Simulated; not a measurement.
NiH2O2: geometry relaxation (part 1 of 3)

System: NiH2O2 (P-3m1, 5 atoms in the cell).
Method: DFT, PBE, dispersion d3bj, plane waves, PAW, Ueff = 6.2 eV on Ni d, spin-polarised.

The structure derives from an entry of the Crystallography Open Database. Figures and captions count atoms from 1; the log counts them from 0 in places.

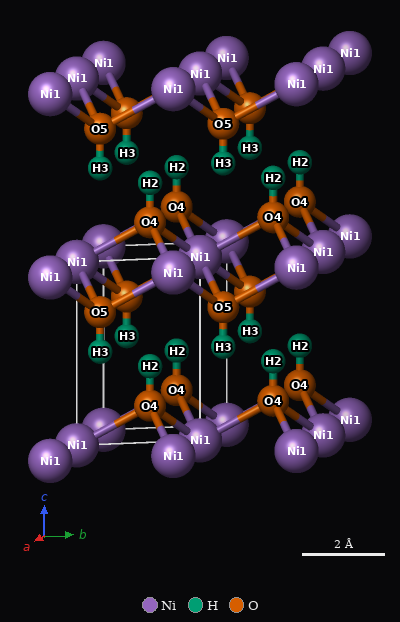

Figure 1. The input geometry (ball-and-stick view of the cell of the calculation, repeated 2 × 2 × 2, seen slightly off an axis; atoms are numbered from 1 in the order of the input). Near neighbours in the crystal (not all of them lie inside the picture): Ni has 6 O at 2.10 Å; H has 1 O at 0.97 Å; O has 1 H at 0.97 Å and 3 Ni at 2.10 Å.

Input
```yaml
crystal:
  lattice:
    - [3.1676106981, 0.0, 0.0]
    - [-1.5838053491, 2.7432313339, 0.0]
    - [0.0, 0.0, 4.5173126277]
  atoms:
    - { symbol: Ni, position: [0.0, 0.0, 0.0], spin: 1.91 }
    - { symbol: H, position: [0.3333333333, 0.6666666667, 0.441427558] }
    - { symbol: H, position: [0.6666666667, 0.3333333333, 0.558572442] }
    - { symbol: O, position: [0.3333333333, 0.6666666667, 0.22628293] }
    - { symbol: O, position: [0.6666666667, 0.3333333333, 0.77371707] }
basis:
  ecutwfc: 300
  ecutrho_ratio: 4
kpoints:
  mp_grid: { grid: [8, 8, 4] }
hamiltonian:
  xc: pbe
  hubbard:
    sites:
      - { species: Ni, l: d, u_eff: 6.2, starting_ns: start.occupation_matrices }
    ns_hold: { iters: 6 }
  dispersion: d3bj
scf:
  occupations: { method: gaussian, width: 0.05 }
  lower_state_search: "off"
output:
  forces: true
  stress: true
  eigenvalues: true
  populations: true
magnetization:
  spin_polarized: true
relax:
  f_tol: 0.01
  max_steps: 40
  cell: { stress_tol: 0.1, fix: [volume] }
```

Hardware: 2 threads of Intel Xeon (Granite Rapids), 32 GiB of memory available, shared host.

Launched with:
```bash
dft run input.yaml --threads 2 --pin off --max-ram 5120MiB --backend cpu --events-out ev --progress --plain --runs-dir out
```

What the program printed
```
Warning: basis.ecutwfc = 300 eV is below the records' recommended 420 eV, and the density's cutoff is lower with it unless basis.ecutrho_ratio is high enough to keep the records' density cutoff: compare with a run at a higher cutoff
Warning: basis.ecutrho_ratio = 4 (ecutrho = 1200 eV) is below the records' recommended 1680 eV
Ni: projections on atomic orbitals take those of the free atom [Ne] 3s2 3p6 3d8 4s2, of charge +0.00 (hamiltonian.pseudopotentials.projection_atoms); the dataset's partial waves leave at most 1.6e-6 of an orbital's norm unspanned inside its sphere
H: projections on atomic orbitals take those of the free atom 1s1, of charge +0.00 (hamiltonian.pseudopotentials.projection_atoms); the dataset's partial waves leave at most 1.2e-11 of an orbital's norm unspanned inside its sphere
O: projections on atomic orbitals take those of the free atom [He] 2s2 2p4, of charge +0.00 (hamiltonian.pseudopotentials.projection_atoms); the dataset's partial waves leave at most 1.9e-8 of an orbital's norm unspanned inside its sphere
hamiltonian.hubbard.sites[].starting_ns: atoms 0 take their starting occupation matrices from start.occupation_matrices, whose run converged (SHA-256 )
Engine: dft, x86_64-unknown-linux-gnu
Pseudopotentials: kind: paw
Pseudopotential: Ni, paw, valence charge 18, recommended cutoff 420 eV (normal), Ni.paw
Pseudopotential: H, paw, valence charge 1, recommended cutoff 420 eV (normal), H.paw
Pseudopotential: O, paw, valence charge 6, recommended cutoff 420 eV (normal), O.paw
Functional definition: PBE
  parameter kappa = 0.804
  parameter beta = 0.06672455060314922
  exchange = pbe_x(kappa = kappa, mu = beta*pi^2/3)
  correlation = pbe_c(beta = beta)
Crystal: 5 atoms, lattice volume = 39.253 Å³
Basis set: ecut = 300 eV, 475 PW (Γ), exchange–correlation on 36×36×54 points (8 copies of the dense FFT grid, shifted against one another)
Bands: 22, of which v1, the nominal top of the filled ones, is band 16 counted from 1 (15 counted from 0)
Symmetry: 12 space group operations
Space group: P-3m1 (ITA 164), of the structure as read, at distance tolerance 3.4e-5 Å
Magnetic group: BNS 164.85 (UNI 1315), of the structure as read, at distance tolerance 3.4e-5 Å
k-points: 35 of 256
Non-local potential: Ni, projectors of the file, l = 0: 3, l = 1: 2, l = 2: 3, l = 3: 1
Non-local potential: H, projectors of the file, l = 0: 2, l = 1: 1
Non-local potential: O, projectors of the file, l = 0: 2, l = 1: 2, l = 2: 1
PAW form: soft (Blöchl's): semilocal exchange-correlation on the pseudo side does not see the compensation charge
PAW one-centre angular grid: Ni, 590 points (default); XC on 64 Gauss nodes
PAW one-centre angular grid: H, 110 points (default); XC on 64 Gauss nodes
PAW one-centre angular grid: O, 110 points (default); XC on 64 Gauss nodes
Initial density: superposition of atomic densities (chi_scale 0.1, normalization cell, long waves kept (reshape's long-wave potential 0.13 eV rms))
Starting moments: Σ|m| = 1.91 μB on 1 of 5 sites
Initial wavefunctions: pseudopotential atomic-orbital guess
Functional: x = pbe(κ = 0.804, μ = 0.2195149727645171), c = pbe(β = 0.06672455060314922)
SCF iter   1: F=—  HF=-7009.829061 eV  |F-HF|=—  |Δ(HF+E_count)|=         —  Δρ=3.10e-1 (↑9.83e-2 ↓3.10e-1)  dr2=5.27e1  dr2_m=4.39e0  M=0.629 μB ∫|m|=0.639 μB  β_m=0.30  ethr=3.10e-3  ⟨swp⟩=4.3  Hψ=5991  notcnv=0
preconditioner: auto → none  [metal: Δε(μ)=0.006 eV  Ē_g=16.911 eV  σ=0.050 eV  W_gap=0.06  n_scr=8 (ndim 8)  ℏωp=29.0 eV  f_vac=0.003  D(μ)=3.67/eV (n_scr^D=40)  sad-step TF]
SCF iter   2: F=—  HF=-7004.382787 eV  |F-HF|=—  |Δ(HF+E_count)|=    5.45e0  Δρ=8.87e-2 (↑5.49e-2 ↓8.87e-2)  dr2=3.23e0  dr2_m=8.94e-1  M=2.000 μB ∫|m|=2.026 μB  β_m=1.00  ethr=3.10e-3  ⟨swp⟩=3.0  Hψ=4139  notcnv=0  defer=95
SCF iter   3: F=—  HF=-7003.277107 eV  |F-HF|=—  |Δ(HF+E_count)|=    1.11e0  Δρ=3.24e-2 (↑3.14e-2 ↓3.24e-2)  dr2=5.57e-1  dr2_m=2.73e-3  M=2.000 μB ∫|m|=2.045 μB  β_m=1.00  ethr=3.10e-3  ⟨swp⟩=2.5  Hψ=3502  notcnv=0  defer=101
SCF iter   4: F=—  HF=-7003.529758 eV  |F-HF|=—  |Δ(HF+E_count)|=   2.53e-1  Δρ=1.81e-2 (↑1.81e-2 ↓1.73e-2)  dr2=1.27e-1  dr2_m=1.19e-3  M=2.000 μB ∫|m|=2.048 μB  β_m=0.30  ethr=1.74e-3  ⟨swp⟩=2.0  Hψ=2750  notcnv=0  defer=101
Mixer restart at iter 4: flushing history
spin-set hold released at iteration 4 (site moments contracting): the magnetisation degrees of freedom join the quasi-Newton model from the next iteration; the mixer history was flushed
SCF iter   5: F=—  HF=-7003.723704 eV  |F-HF|=—  |Δ(HF+E_count)|=   1.94e-1  Δρ=1.29e-2 (↑1.20e-2 ↓1.29e-2)  dr2=5.09e-2  dr2_m=3.22e-3  M=2.000 μB ∫|m|=2.051 μB  β_m=0.64  ethr=3.98e-4  ⟨swp⟩=2.0  Hψ=1827  notcnv=0  defer=101
SCF iter   6: F=—  HF=-7003.979646 eV  |F-HF|=—  |Δ(HF+E_count)|=   2.56e-1  Δρ=1.37e-2 (↑1.09e-2 ↓1.37e-2)  dr2=1.71e-1  dr2_m=1.22e-3  M=2.000 μB ∫|m|=2.047 μB  β_m=0.48  ethr=1.59e-4  ⟨swp⟩=2.0  Hψ=3469  notcnv=0  defer=103
SCF iter   7: F=—  HF=-7003.937067 eV  |F-HF|=—  |Δ(HF+E_count)|=   4.26e-2  Δρ=2.30e-3 (↑6.09e-4 ↓2.30e-3)  dr2=1.82e-3  dr2_m=5.65e-4  M=2.000 μB ∫|m|=2.053 μB  β_m=0.48  ethr=1.59e-4  ⟨swp⟩=2.6  Hψ=2910  notcnv=0  defer=103
Mixer restart at iter 7: flushing history
SCF iter   8: F=—  HF=-7003.936785 eV  |F-HF|=—  |Δ(HF+E_count)|=         —  Δρ=6.00e-4 (↑4.82e-4 ↓6.00e-4)  dr2=1.66e-4  dr2_m=5.92e-5  M=2.000 μB ∫|m|=2.052 μB  β_m=0.48  ethr=5.70e-6  ⟨swp⟩=2.0  Hψ=2499  notcnv=0  defer=102
SCF iter   9: F=—  HF=-7003.936733 eV  |F-HF|=—  |Δ(HF+E_count)|=   5.14e-5  Δρ=2.77e-4 (↑2.77e-4 ↓2.42e-4)  dr2=3.28e-5  dr2_m=1.42e-5  M=2.000 μB ∫|m|=2.052 μB  β_m=0.50  ethr=5.19e-7  ⟨swp⟩=2.0  Hψ=2274  notcnv=0  defer=102
SCF iter  10: F=—  HF=-7003.936723 eV  |F-HF|=—  |Δ(HF+E_count)|=   9.85e-6  Δρ=1.80e-4 (↑8.59e-5 ↓1.80e-4)  dr2=5.79e-6  dr2_m=5.43e-6  M=2.000 μB ∫|m|=2.052 μB  β_m=0.58  ethr=1.02e-7  ⟨swp⟩=2.0  Hψ=2248  notcnv=0  defer=102
SCF iter  11: F=—  HF=-7003.936724 eV  |F-HF|=—  |Δ(HF+E_count)|=   5.33e-7  Δρ=5.78e-5 (↑5.66e-5 ↓5.78e-5)  dr2=3.81e-6  dr2_m=3.25e-8  M=2.000 μB ∫|m|=2.052 μB  β_m=0.44  ethr=1.81e-8  ⟨swp⟩=2.0  Hψ=2201  notcnv=0  defer=102
iter 12 did not close the SCF: its close was put off for a magnetic moment that had not settled (scf_convergence_deferred on its scf_iter line)
SCF iter  12: F=-7003.936723 eV  HF=-7003.936723 eV  |F-HF|=1.33e-8  |Δ(HF+E_count)|=   1.03e-6  Δρ=1.59e-5 (↑1.05e-5 ↓1.59e-5)  dr2=2.13e-8  dr2_m=5.68e-8  M=2.000 μB ∫|m|=2.052 μB  β_m=0.69  ethr=3.13e-10  ⟨swp⟩=8.4  Hψ=7732  notcnv=0
SCF iter  13: F=-7003.936723 eV  HF=-7003.936723 eV  |F-HF|=2.73e-10  |Δ(HF+E_count)|=   2.57e-8  Δρ=2.64e-6 (↑2.22e-6 ↓2.64e-6)  dr2=1.69e-9  dr2_m=1.64e-9  M=2.000 μB ∫|m|=2.052 μB  ethr=6.65e-11  ⟨swp⟩=2.1  Hψ=4939  notcnv=0
WARN: dispersion: an atom stands within reach of a switch of its C6 between two reference coordination numbers of its element: through that C6 alone, e_disp changes by 0.025 eV or more while the distances to its neighbours run over a stretch of 0.05 Å that contains this geometry (sites counted from 0 in the run's list of atoms or, in a supercell that it derives, in that cell's: here a list of 5) — site 0 (Ni): coordination number 4.175 (about 3.54 to 4.81 with every neighbour 0.05 Å farther or nearer), switch near 4.043 between the references 6.292 (weight 0.98) and 1.794 (weight 0.01), e_disp changing by some 0.07 eV. This is how the published method behaves, and the energy and the forces stay consistent. Where you compare this geometry's total energy with another's, compare their components.e_disp too, and, where the geometries are yours to choose, keep both on one side of the switch, which a site's coordination number tells: a relaxation that ends in reach of it can search the other side under relax.adjacent_minimum: search, except where no move that the cell, the constraints and the symmetry allow carries the atom there
SCF 1 converged in 13 iterations: F = -7003.936723 eV  dr2 = 1.69e-9
  greatest PAW one-centre occupation: 1.003 electrons in one spin orbital (limit 2), on the Ni atom at site 0 (counted from 0), in its partial waves of l = 1
relax step   1: F+E_penalty+E_count = -7003.93672276 eV  Δ(F+E_penalty+E_count) = +0.000e0 eV  max|allowed force component| = 9.636e-2 eV/Å  Δτ_max = 0.0000 Å  P = +0.815 GPa  Ω = 39.253 Å³  fix = [volume]  reactions: volume +0.815 GPa  (13 SCF iters, dr2 threshold 1.00e-7 eV, accepted)
Initial density: handed on by an earlier stage of this run
Starting moments: Σ|m| = 1.91 μB on 1 of 5 sites; this step starts from the density that it was given
Initial wavefunctions: those handed on with the density
iter 1 solved again at ethr=1.52e-6 eV; its pass at ethr=3.10e-3 eV (dr2=4.86e-4 eV) is discarded
SCF iter   1: F=—  HF=-7003.936002 eV  |F-HF|=—  |Δ(HF+E_count)|=         —  Δρ=1.43e-3 (↑9.60e-4 ↓1.43e-3)  dr2=5.40e-4  dr2_m=1.05e-4  M=2.000 μB ∫|m|=2.051 μB  β_m=0.30  ethr=1.52e-6  ⟨swp⟩=2.0  Hψ=8205  notcnv=0
preconditioner: auto → none  [insulator: Δε(μ)=3.206 eV  Ē_g=15.568 eV  σ=0.050 eV  W_gap=1.00  n_scr=8 (ndim 8)  ℏωp=29.0 eV  f_vac=0.061  D(μ)=0.00/eV (n_scr^D=0)  ε∞_Penn≈4.5]
SCF iter   2: F=—  HF=-7003.936274 eV  |F-HF|=—  |Δ(HF+E_count)|=   2.72e-4  Δρ=9.53e-4 (↑5.96e-4 ↓9.53e-4)  dr2=1.69e-4  dr2_m=5.25e-5  M=2.000 μB ∫|m|=2.051 μB  β_m=0.47  ethr=1.52e-6  ⟨swp⟩=1.4  Hψ=1775  notcnv=0
SCF iter   3: F=—  HF=-7003.936578 eV  |F-HF|=—  |Δ(HF+E_count)|=   3.04e-4  Δρ=3.33e-4 (↑2.08e-4 ↓3.33e-4)  dr2=3.15e-5  dr2_m=6.12e-6  M=2.000 μB ∫|m|=2.051 μB  β_m=0.47  ethr=5.27e-7  ⟨swp⟩=2.4  Hψ=2331  notcnv=0
SCF iter   4: F=—  HF=-7003.936614 eV  |F-HF|=—  |Δ(HF+E_count)|=   3.64e-5  Δρ=8.84e-5 (↑6.06e-5 ↓8.84e-5)  dr2=3.60e-6  dr2_m=3.14e-7  M=2.000 μB ∫|m|=2.051 μB  β_m=0.43  ethr=9.85e-8  ⟨swp⟩=2.0  Hψ=2214  notcnv=0
SCF iter   5: F=—  HF=-7003.936615 eV  |F-HF|=—  |Δ(HF+E_count)|=   8.41e-7  Δρ=3.02e-5 (↑2.16e-5 ↓3.02e-5)  dr2=3.30e-7  dr2_m=5.43e-8  M=2.000 μB ∫|m|=2.051 μB  β_m=0.53  ethr=1.12e-8  ⟨swp⟩=2.2  Hψ=2333  notcnv=0
SCF iter   6: F=—  HF=-7003.936615 eV  |F-HF|=—  |Δ(HF+E_count)|=   2.90e-7  Δρ=4.23e-6 (↑3.53e-6 ↓4.23e-6)  dr2=7.87e-9  dr2_m=1.84e-9  M=2.000 μB ∫|m|=2.051 μB  β_m=0.56  ethr=1.03e-9  ⟨swp⟩=2.1  Hψ=2260  notcnv=0
SCF iter   7: F=—  HF=-7003.936615 eV  |F-HF|=—  |Δ(HF+E_count)|=   1.17e-8  Δρ=1.00e-6 (↑9.38e-7 ↓1.00e-6)  dr2=3.12e-10  dr2_m=1.86e-10  M=2.000 μB ∫|m|=2.051 μB  β_m=0.56  ethr=2.46e-11  ⟨swp⟩=1.0  Hψ=4160  notcnv=0
Mixer restart at iter 7: flushing history
SCF iter   8: F=—  HF=-7003.936615 eV  |F-HF|=—  |Δ(HF+E_count)|=         —  Δρ=1.01e-6 (↑9.17e-7 ↓1.01e-6)  dr2=2.95e-10  dr2_m=1.73e-10  M=2.000 μB ∫|m|=2.051 μB  β_m=0.56  ethr=1.00e-12  ⟨swp⟩=1.0  Hψ=1540  notcnv=0
SCF iter   9: F=—  HF=-7003.936639 eV  |F-HF|=—  |Δ(HF+E_count)|=   2.34e-5  Δρ=1.25e-4 (↑4.40e-7 ↓1.25e-4)  dr2=1.11e-6  dr2_m=1.41e-6  M=2.000 μB ∫|m|=2.051 μB  β_m=0.63  ethr=1.00e-12  ⟨swp⟩=2.5  Hψ=2822  notcnv=0
SCF iter  10: F=—  HF=-7003.936655 eV  |F-HF|=—  |Δ(HF+E_count)|=   1.68e-5  Δρ=1.59e-4 (↑6.11e-6 ↓1.59e-4)  dr2=1.65e-6  dr2_m=2.35e-6  M=2.000 μB ∫|m|=2.051 μB  β_m=0.12  ethr=1.00e-12  ⟨swp⟩=3.7  Hψ=3965  notcnv=0
SCF iter  11: F=—  HF=-7003.936657 eV  |F-HF|=—  |Δ(HF+E_count)|=   1.84e-6  Δρ=6.97e-5 (↑1.01e-5 ↓6.97e-5)  dr2=4.37e-7  dr2_m=4.73e-7  M=2.000 μB ∫|m|=2.051 μB  β_m=0.14  ethr=1.00e-12  ⟨swp⟩=1.0  Hψ=5949  notcnv=0
SCF iter  12: F=—  HF=-7003.936669 eV  |F-HF|=—  |Δ(HF+E_count)|=   1.21e-5  Δρ=2.28e-5 (↑7.15e-6 ↓2.28e-5)  dr2=2.73e-8  dr2_m=7.71e-8  M=2.000 μB ∫|m|=2.051 μB  β_m=0.42  ethr=1.00e-12  ⟨swp⟩=5.0  Hψ=6131  notcnv=0
SCF iter  13: F=-7003.936687 eV  HF=-7003.936687 eV  |F-HF|=3.98e-9  |Δ(HF+E_count)|=   1.75e-5  Δρ=8.17e-6 (↑8.17e-6 ↓6.12e-6)  dr2=7.87e-9  dr2_m=1.30e-8  M=2.000 μB ∫|m|=2.052 μB  ethr=1.00e-12  ⟨swp⟩=5.3  Hψ=6483  notcnv=0
WARN: dispersion: an atom stands within reach of a switch of its C6 between two reference coordination numbers of its element: through that C6 alone, e_disp changes by 0.025 eV or more while the distances to its neighbours run over a stretch of 0.05 Å that contains this geometry (sites counted from 0 in the run's list of atoms or, in a supercell that it derives, in that cell's: here a list of 5) — site 0 (Ni): coordination number 4.224 (about 3.58 to 4.87 with every neighbour 0.05 Å farther or nearer), switch near 4.043 between the references 6.292 (weight 0.99) and 1.794 (weight 0.00), e_disp changing by some 0.07 eV. This is how the published method behaves, and the energy and the forces stay consistent. Where you compare this geometry's total energy with another's, compare their components.e_disp too, and, where the geometries are yours to choose, keep both on one side of the switch, which a site's coordination number tells: a relaxation that ends in reach of it can search the other side under relax.adjacent_minimum: search, except where no move that the cell, the constraints and the symmetry allow carries the atom there
SCF 2 converged in 13 iterations: F = -7003.936687 eV  dr2 = 7.87e-9
[... from here on the iterations of each SCF are left out, up to the last one ...]
relax step   2: F+E_penalty+E_count = -7003.93668676 eV  Δ(F+E_penalty+E_count) = +3.600e-5 eV  max|allowed force component| = 5.771e-2 eV/Å  Δτ_max = 0.0098 Å  P = +0.556 GPa  Ω = 39.253 Å³  energy of the carried Pulay correction = +2.813e-15 eV  fix = [volume]  (13 SCF iters, dr2 threshold 5.00e-7 eV, rejected (line search))
[... from here on the SCF iterations and repeated set-up lines of each step are left out, up to the last step ...]
SCF 3 converged in 15 iterations: F = -7003.937961 eV  dr2 = 1.43e-11
relax step   3: F+E_penalty+E_count = -7003.93796075 eV  Δ(F+E_penalty+E_count) = -1.238e-3 eV  max|allowed force component| = 2.078e-2 eV/Å  Δτ_max = 0.0070 Å  P = +0.721 GPa  Ω = 39.253 Å³  energy of the carried Pulay correction = +2.813e-15 eV  fix = [volume]  reactions: volume +0.721 GPa  (15 SCF iters, accepted)
SCF 4 converged in 11 iterations: F = -7003.938058 eV  dr2 = 5.04e-9
relax step   4: F+E_penalty+E_count = -7003.93805794 eV  Δ(F+E_penalty+E_count) = -9.719e-5 eV  max|allowed force component| = 3.053e-2 eV/Å  Δτ_max = 0.0025 Å  P = +0.786 GPa  Ω = 39.253 Å³  energy of the carried Pulay correction = -1.406e-15 eV  fix = [volume]  reactions: volume +0.786 GPa  (11 SCF iters, dr2 threshold 2.70e-8 eV, accepted)
SCF 5 converged in 12 iterations: F = -7003.937863 eV  dr2 = 9.18e-9
relax step   5: F+E_penalty+E_count = -7003.93786265 eV  Δ(F+E_penalty+E_count) = +1.953e-4 eV  max|allowed force component| = 1.173e-1 eV/Å  Δτ_max = 0.0038 Å  P = +0.630 GPa  Ω = 39.253 Å³  fix = [volume]  (12 SCF iters, dr2 threshold 5.82e-8 eV, rejected (line search))
SCF 6 converged in 14 iterations: F = -7003.938130 eV  dr2 = 4.59e-11
```

Run time: the run behind this (5 atoms in its input) took 60 s of wall time on 2 threads of Intel Xeon 6975P-C (Granite Rapids). The machine was shared, and the program was a development build.
